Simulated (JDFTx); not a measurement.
# A series of single points on ThAs

System: ThAs (2 atoms in the cell).
Method: Kohn-Sham DFT of a periodic cell, PBE, PseudoDojo-SR-PBE-0.5-standard + unnamed-code-NC-SR-PBE, no spin polarisation (JDFTx 1.7.0 (patched build)).

The 6 runs differ only in the geometry, by an even scaling of the cell at fixed fractional positions. The structure derives from an entry of the Crystallography Open Database.

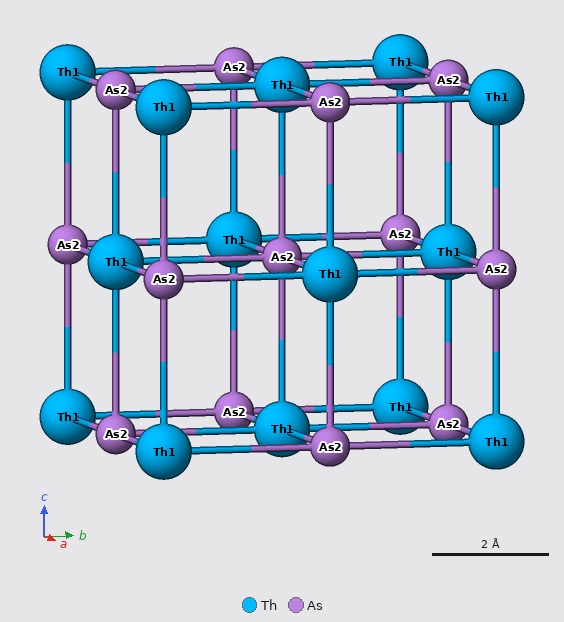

Figure 1. The structure of run 4 (ball-and-stick view of the cell 4 times as large as that of the calculation, set on its symmetry axes, seen slightly off an axis; atoms are numbered from 1 in the order of the input). An atom can appear more than once, as a periodic image.

## Input of run 4
```
lattice \
    0.0000000000     5.6800923184     5.6800923184 \
    5.6800923184     0.0000000000     5.6800923184 \
    5.6800923184     5.6800923184     0.0000000000
coords-type Lattice
ion Th     0.0000000000     0.0000000000     0.0000000000 1
ion As     0.5000000000     0.5000000000     0.5000000000 1

ion-species pseudo/Th.upf
ion-species pseudo/As.upf
elec-cutoff 42 336
elec-ex-corr gga-PBE
kpoint-folding 8 8 8
elec-smearing Fermi 0.0018374661
elec-n-bands 26
electronic-SCF nIterations 100 energyDiffThreshold 1e-09
electronic-minimize nIterations 30 energyDiffThreshold 1e-7
forces-output-coords Cartesian

dump-name run.$VAR
dump End Ecomponents EigStats BandEigs Kpoints Forces Stress
```

Command:
```bash
jdftx -c 1 -i ThAs.in -o ThAs.out
```

Run 2 differs from it as follows:
```diff
-    0.0000000000     5.6800923184     5.6800923184 \
-    5.6800923184     0.0000000000     5.6800923184 \
-    5.6800923184     5.6800923184     0.0000000000
+    0.0000000000     5.6048504482     5.6048504482 \
+    5.6048504482     0.0000000000     5.6048504482 \
+    5.6048504482     5.6048504482     0.0000000000
```

## Results, with one run withheld

| run | volume per atom (Å³) | free energy per atom, from the lowest run given (meV) | pressure (GPa) |
| --- | --- | --- | --- |
| 1 | 25.559 | 33.88 | 7.05 |
| 2 | 26.091 | ? | ? |
| 3 | 26.624 | 3.75 | 2.18 |
| 4 | 27.156 | 0.00 | 0.11 |
| 5 | 27.689 | 2.79 | −1.72 |
| 6 | 28.221 | 11.48 | −3.45 |

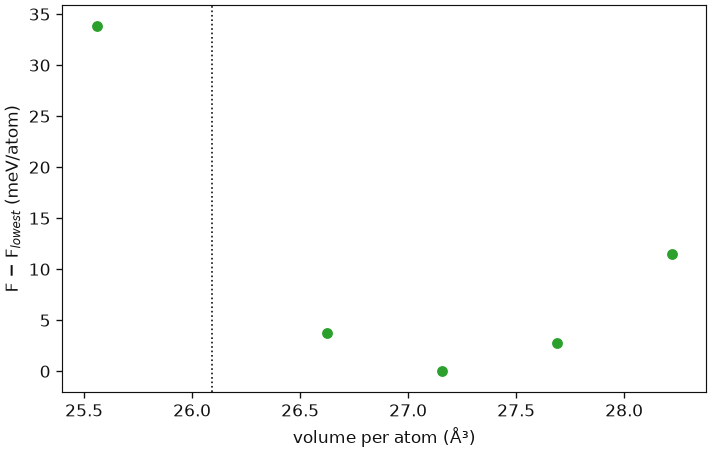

Figure 2. Free energy per atom of the runs given; the dotted line marks run 2.

What should run 2 give?

A cubic polynomial in V^(−2/3) (the Birch–Murnaghan form), fitted to the 5 runs given, misses them by under 0.01 meV per atom. With x = V^(−2/3) − 0.11105 Å⁻², it reads F = 0.29867 + 1396.2 x + 1.5625e+06 x² + 2.2672e+06 x³ (meV per atom). At run 2 it gives 14.79 meV per atom, and the run itself gives 14.77. The slope of the fit gives a pressure −dF/dV of 4.49 GPa there, and the run prints 4.49 GPa. The fit has its minimum at 27.186 Å³ per atom, where V d²F/dV² gives 99.9 GPa: the bulk modulus at this level, since symmetry fixes the shape and the positions.

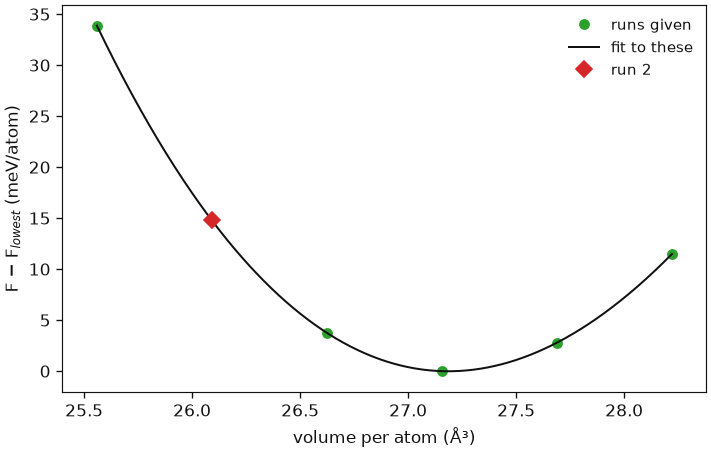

Figure 3. The fit and the withheld run.

## Some lines of the output (run 2)
```
[...]
unit cell volume = 352.145
     Etot =     -266.9119547439355529
        F =     -266.9124770078471443
	HOMO-LUMO gap: +0.003155
	Optical gap  : +0.041768 at state 5 ( [ +0.000000 +0.125000 +0.125000 ] spin 0 )
```

Notes: Spin–orbit coupling is left out, which matters for Th.

Time and hardware: 6 timed runs behind this (PBE equation of state; inputs of 2 atoms) took 3.4 to 3.8 min of wall time each (median 3.6 min), on one thread of Intel Xeon Platinum 8488C (Sapphire Rapids). The hosts were shared with other jobs.
